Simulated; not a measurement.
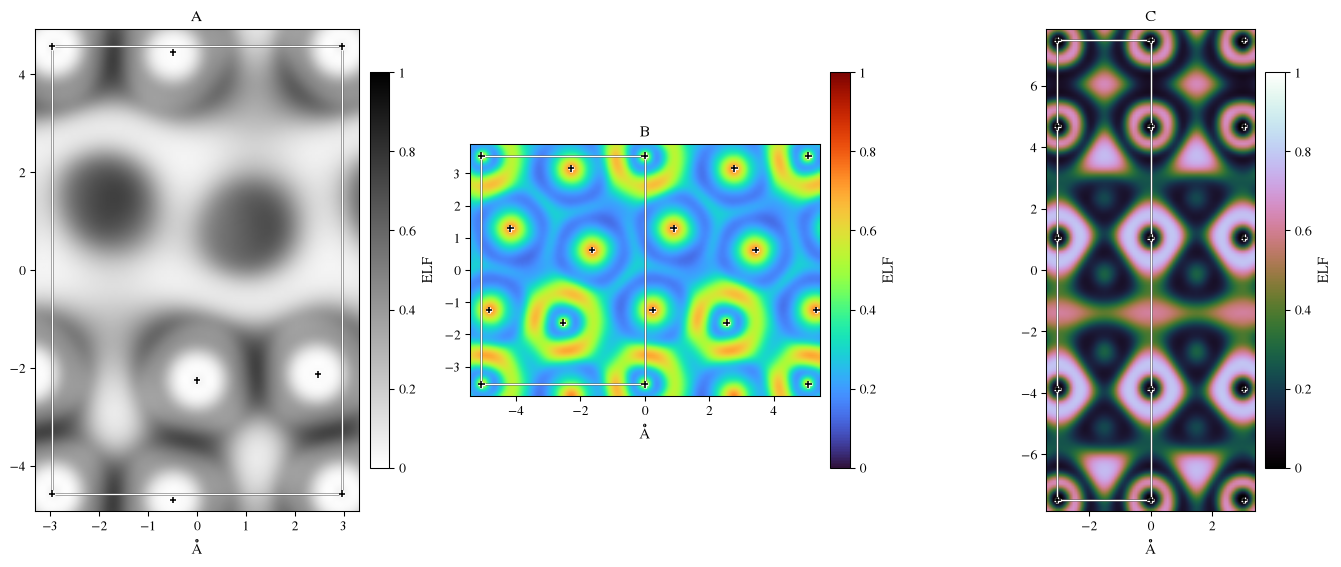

The ELF of 3 systems, each on a plane through atoms (crosses mark nuclei in the plane).

These are results of DFT PBEsol, scalar-relativistic, plane waves, PAW, not measurements.

System 1: Ti$_{3}$C$_{2}$, the (010) plane of the conventional cell. Space group P6₃/mmc; a cell that goes back to a database of computed crystals (as listed there, or changed since), not necessarily the ambient phase; computed without spin polarisation.

```
CELL_PARAMETERS angstrom
3.04209 0.00000 0.00000
-1.52104 2.63453 0.00000
0.00000 0.00000 14.98465
ATOMIC_POSITIONS crystal
Ti 0.33333 0.66667 0.84379
Ti 0.66667 0.33333 0.34379
Ti 0.66667 0.33333 0.15621
Ti 0.33333 0.66667 0.65621
Ti 0.00000 0.00000 0.00000
Ti 0.00000 0.00000 0.50000
C 0.66667 0.33333 0.91438
C 0.33333 0.66667 0.41438
C 0.66667 0.33333 0.58562
C 0.33333 0.66667 0.08562
```

System 2: SiNi$_{2}$, the (010) plane of the conventional cell. Space group Pnma; changed on purpose from its base cell (volume × 1.06, shape and atoms relaxed); computed pressure about −11 GPa in this cell; computed without spin polarisation.

```
Si Ni
1.0
     5.07885    0.00000    0.00000
     0.00000    3.74306    0.00000
     0.00000    0.00000    7.10344
Si Ni
4 8
Direct
  0.28351 0.75000 0.61537
  0.71649 0.25000 0.38463
  0.21649 0.25000 0.11537
  0.78351 0.75000 0.88463
  0.96059 0.75000 0.20224
  0.03941 0.25000 0.79776
  0.53941 0.25000 0.70224
  0.46059 0.75000 0.29776
  0.83145 0.75000 0.56012
  0.16855 0.25000 0.43988
  0.66855 0.25000 0.06012
  0.33145 0.75000 0.93988
```

System 3: Ge, the (101) plane of the conventional cell. Space group P4₃2₁2.

```xyz
12
Lattice="5.9247 0.0000 0.0000 0.0000 5.9247 0.0000 0.0000 0.0000 6.9712" Properties=species:S:1:pos:R:3 pbc="T T T"
Ge    0.5254    0.5254    0.0000
Ge    2.4370    3.4878    5.2284
Ge    5.3993    5.3993    3.4856
Ge    3.4878    2.4370    1.7428
Ge    1.0170    2.1888    1.7901
Ge    0.7736    3.9793    0.0473
Ge    4.9077    3.7359    5.2757
Ge    5.1511    1.9454    3.5329
Ge    3.9793    0.7736    6.9238
Ge    3.7359    4.9077    1.6955
Ge    1.9454    5.1511    3.4382
Ge    2.1888    1.0170    5.1810
```

> Match each panel to its system.

Panel A is system 3, Ge: the plane holds Ge. Ge–Ge (2.48 Å): the ELF peaks at about 0.75 between the atoms. Panel B is system 2, SiNi$_{2}$: the plane holds Si and Ni. Si–Ni (2.32 Å): the ELF peaks at about 0.70 in the valence shell of Si, 0.9 Å from its nucleus, and is about 0.50 at the midpoint. Panel C is system 1, Ti$_{3}$C$_{2}$: the plane holds Ti and C. Ti–Ti (2.81 Å): the ELF is about 0.10 at the midpoint (no shared electron pair shows on this line).

Time and hardware: of two of the runs behind this (PBEsol cell relaxation; inputs of 10 to 12 atoms), the shorter needed 75 s of wall time and the longer 76 s, on 2 to 4 threads of Arm Neoverse V2. Launch command of the longer: `dft run input.yaml --threads 4 --pin off --max-ram 12288MiB --backend cpu --events-out ev --progress --plain --runs-dir out`. The hosts were shared, so the times are rough. The program was a development build.
